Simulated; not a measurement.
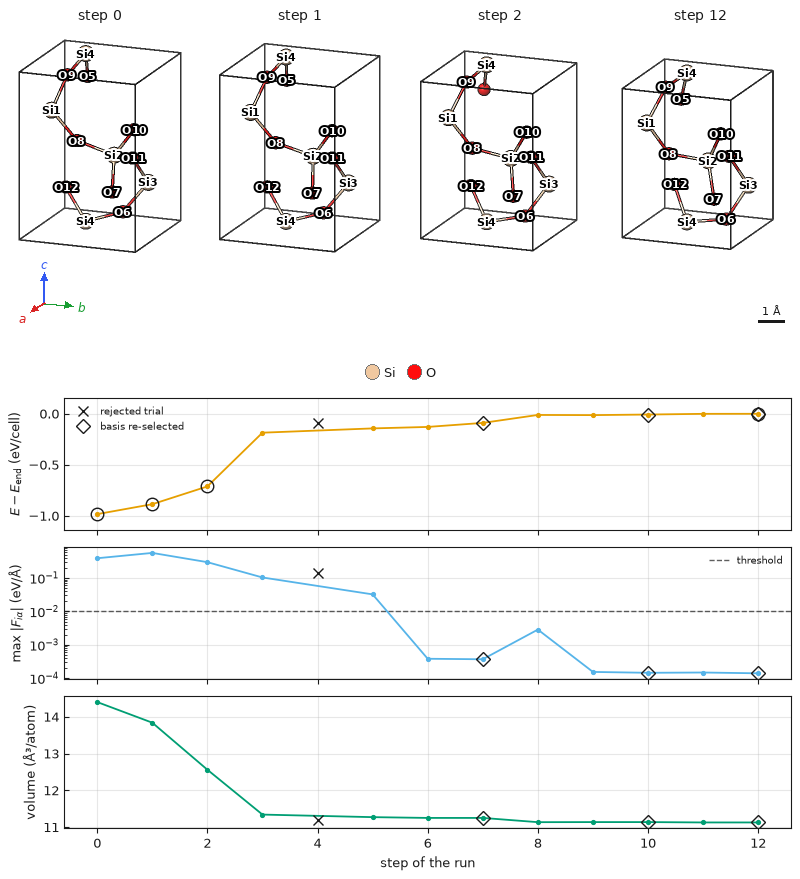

Frames of a relaxation of a crystal of SiO₂ (set up in P4_12_12), marked on the history of the run. A ball-and-stick model of the cell of the calculation, seen slightly off an axis.

The run lets cell and atoms move.

The calculation used Kohn-Sham DFT of a periodic cell, PBE, built-in PAW.

Input
```yaml
crystal:
  lattice:
    - [4.982, 0.0, 0.0]
    - [0.0, 4.982, 0.0]
    - [0.0, 0.0, 6.963]
  atoms:
    - { symbol: Si, position: [0.79897, 0.20103, 0.75] }
    - { symbol: Si, position: [0.70103, 0.70103, 0.5] }
    - { symbol: Si, position: [0.20103, 0.79897, 0.25] }
    - { symbol: Si, position: [0.29897, 0.29897, 0.0] }
    - { symbol: O, position: [0.10347, 0.23989, 0.82187] }
    - { symbol: O, position: [0.26011, 0.60347, 0.07187] }
    - { symbol: O, position: [0.89653, 0.76011, 0.32187] }
    - { symbol: O, position: [0.73989, 0.39653, 0.57187] }
    - { symbol: O, position: [0.60347, 0.26011, 0.92813] }
    - { symbol: O, position: [0.76011, 0.89653, 0.67813] }
    - { symbol: O, position: [0.39653, 0.73989, 0.42813] }
    - { symbol: O, position: [0.23989, 0.10347, 0.17813] }
hamiltonian:
  xc: pbe
  pseudopotentials: { kind: paw }
kpoints:
  mp_grid: { grid: [5, 5, 3] }
scf:
  occupations: { method: fermi_dirac, width: 0.05 }
output:
  forces: true
  stress: true
  eigenvalues: true
relax:
  f_tol: 0.01
  max_steps: 40
  cell: { stress_tol: 0.05, p_target: 10.0 }
```

Launched with:
```bash
dft run input.yaml --threads 4 --pin off --max-ram 11264MiB --backend cpu --events-out ev --progress --plain --runs-dir out
```

Q: Describe the path.

A: Over 8 accepted moves (12 points after the start) the energy rises by 0.982 eV per cell of the calculation. With the target pressure of 10 GPa, the enthalpy E + pV changes by −1.467 eV per cell of the calculation. The largest force component goes from 0.39 to 0.00014 eV/Å. The pressure goes from 6.29 to 9.99 GPa. The line search rejected the trial step at point 4 of the run, counted from 0. At 3 points the geometry stayed and the basis and grid were re-selected for the new cell (energy shift of 39.5 meV per cell of the calculation at most each time). The largest moves relative to the cell, 0.43 Å, are those of 8 atoms (O5, O6, O7, O8 and others). O12 goes roughly along [−1 3 2]. Largest moves by element: O 0.43 Å, Si 0.25 Å. The volume changes by −22.7 %, with a = b 4.982 → 4.646 Å (−6.7 %), c 6.963 → 6.188 Å (−11.1 %). Some distances before and after: Si1–O8 1.604 → 1.624 Å, Si1–O10 1.609 → 1.618 Å. Among the angles between lasting bonds that change: Si1–O5–Si4 146.6° → 127.5°. The space group stays P4_12_12 (No. 92). Energy changes below include the shifts from bases selected anew. From step 0 to 1: O atoms move most (0.06 Å), volume −3.9 %, energy +97.2 meV per cell of the calculation. From step 1 to 2: O atoms move most (0.19 Å), volume −9.2 %, energy +0.174 eV per cell of the calculation. From step 2 to 12: O atoms move most (0.19 Å), volume −11.4 %, energy +0.711 eV per cell of the calculation.

Run time: the PBE cell relaxation behind this (12 atoms in its input) took 36 s of wall time on 4 threads of Arm Neoverse V1, with a peak memory of 0.49 GiB. The host was shared with other jobs. The program was a development build.
